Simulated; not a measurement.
Structure data:

```yaml
crystal:
  lattice:
    - [3.11520, 0.00000, 0.00000]
    - [0.00000, 3.11520, 0.00000]
    - [0.00000, 0.00000, 3.11520]
  atoms:
    - { symbol: Ti, position: [0.50000, 0.50000, 0.50000] }
    - { symbol: Rh, position: [0.00000, 0.00000, 0.00000] }
```

Describe what this structure looks like.

The formula is TiRh. The structure has Pm-3m (No. 221) symmetry and a primitive cubic lattice. It belongs to the family called caesium chloride (CsCl, B2) type. Counting shared atoms by their share gives 1 Ti, 1 Rh, or 2 atoms. Ti is linked to eight Rh in a cubic arrangement at 2.70 Å. Each Rh atom is coordinated by eight Ti in a cubic arrangement at 2.70 Å. Some metal-metal contacts may not be counted. The bonds build a three-dimensional framework.

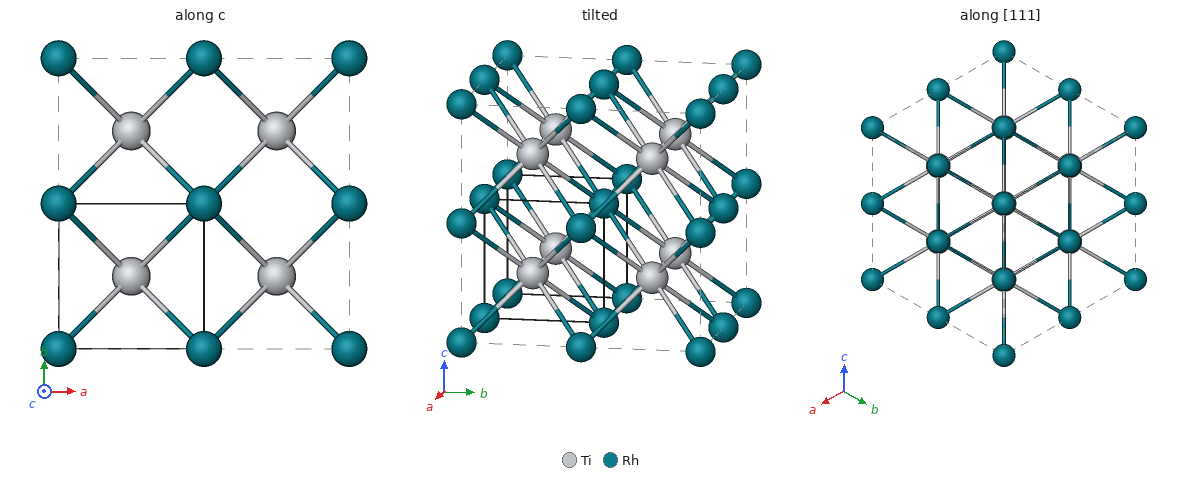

View along the c axis, slightly off an axis and along [111], drawn as a ball-and-stick model. A block of 2×2×2 cells is shown, with one conventional unit cell in solid outline.

Origin of the cell: a structure listed in the Materials Project. Earlier steps of the study may have refined or changed the cell and positions. It was run through an electronic-structure code as a DFT input.

At this level of theory the cell isn't at rest (stretched, at -8 GPa), so its distances can differ from those at equilibrium, the more so the softer the solid.

The run behind this (2 atoms in its input) took 13 s of wall time on one thread (processor not recorded). Launch command: `dft run input.yaml --threads 1 --pin off --max-ram 2048MiB --backend cpu --events-out ev --progress --plain --runs-dir out`. The program was a development build.
